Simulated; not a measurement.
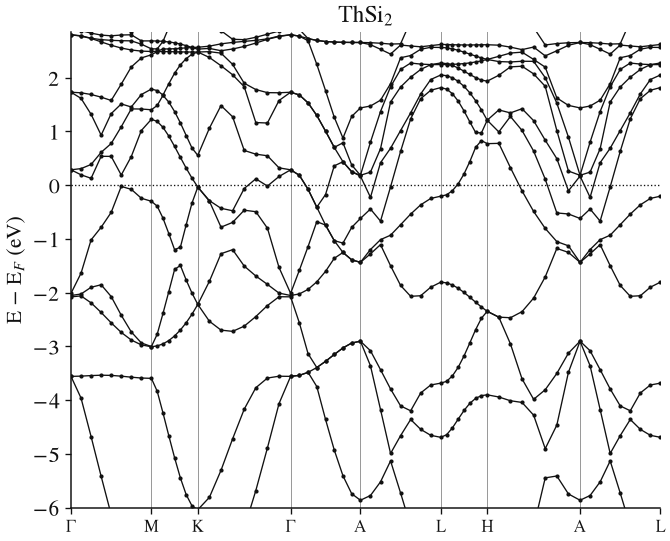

Band structure of ThSi₂, space group P6/mmm (No. 191), 3 atoms in the cell. Level of theory: DFT, PBE, all-electron PAW with datasets made for the crystal, scalar-relativistic, no spin polarisation, 10×10×9 k mesh, 280 eV cutoff, Fermi-Dirac smearing of 0.08 eV. Energies are counted from the Fermi level. The path runs straight from each named point to the next.

A metal: 3 bands cross the Fermi level along this path. At A the nearest levels lie 0.62 eV below and 0.17 eV above the Fermi level.

Spin-orbit coupling is left out, which matters for Th.

Time and hardware: the run behind this (3 atoms in its input) took 24 s on one thread (processor not recorded). The program was a development build.
